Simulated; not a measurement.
Read the following structure.

```yaml
crystal:
  lattice:
    - [4.49749, 0.00000, 0.00000]
    - [0.00000, 4.58788, 0.00000]
    - [-2.13675, 0.00000, 3.93880]
  atoms:
    - { symbol: Si, position: [0.66700, 0.00000, 0.33400] }
    - { symbol: Si, position: [0.33300, 0.00000, 0.66600] }
    - { symbol: W, position: [0.00000, 0.00000, 0.00000] }
    - { symbol: Si, position: [0.16700, 0.50000, 0.33400] }
    - { symbol: Si, position: [0.83300, 0.50000, 0.66600] }
    - { symbol: W, position: [0.50000, 0.50000, 0.00000] }
```

> What would you see if this were drawn?

Formula: Si₂W. The atoms follow space group C2/m (No. 12); the Bravais lattice is base-centred monoclinic. It has 6 atoms to the cell (4 Si, 2 W).

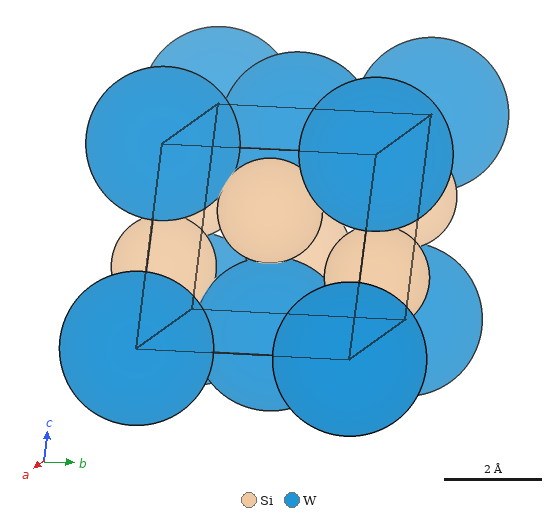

Space-filling model, viewed slightly off an axis. The wireframe shows the conventional unit cell.

Starting structure: a structure as deposited in the Crystallography Open Database. The cell was then strained or its atoms displaced on purpose. It went into a calculation with the program.

Cost: the run behind this (3 atoms in its input) took 3 min of wall time on one thread of Arm Neoverse V1, with a peak memory of 1.6 GiB. Launch command: `dft run input.yaml --threads 1 --pin off --max-ram 6144MiB --backend cpu --events-out ev --progress --plain --runs-dir out`. The host was shared, and the program was a development build.
